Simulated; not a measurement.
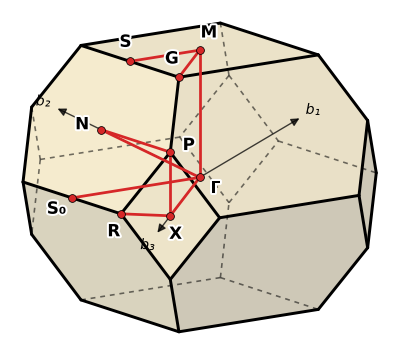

For SrO2, a calculation's input that goes back to an entry of the Crystallography Open Database (an earlier step may have relaxed or displaced it): the first Brillouin zone and its special points. Geometry calculated from the standardised cell; symmetry tolerance 0.002 Å.

Space group I4/mmm, No. 139; a = 3.550 Å, b = 3.550 Å, c = 6.550 Å, α = 90.00°, β = 90.00°, γ = 90.00°.

Labels and path follow the convention of Hinuma et al. (2017), as computed by seekpath; the arrows show the directions of the reciprocal primitive vectors b₁, b₂, b₃, in which coordinates are given; lengths include the factor 2π.

List the special points with their coordinates and distances from Γ.

Answer.
| point | k₁ | k₂ | k₃ | length of k (1/Å) |
| --- | --- | --- | --- | --- |
| Γ | 0 | 0 | 0 | 0.000 |
| M | 1/2 | 1/2 | −1/2 | 0.959 |
| X | 0 | 0 | 1/2 | 1.252 |
| P | 1/4 | 1/4 | 1/4 | 1.340 |
| N | 0 | 1/2 | 0 | 1.007 |
| S₀ | −0.323 | 0.323 | 0.323 | 1.145 |
| S | 0.323 | 0.677 | −0.323 | 1.145 |
| R | −0.147 | 0.147 | 1/2 | 1.304 |
| G | 1/2 | 1/2 | −0.147 | 1.304 |

What is the zone's volume?

Answer. (2π)³ over the primitive cell's volume of 41.27 Å³: 6.01 Å⁻³.

The PBE single point behind this (3 atoms in its input) needed 6.4 s of wall time on one thread (processor not recorded). The command was `dft run input.yaml --threads 1 --pin off --max-ram 1228MiB --backend cpu --events-out ev --progress --plain --runs-dir out`. The program was a development build.
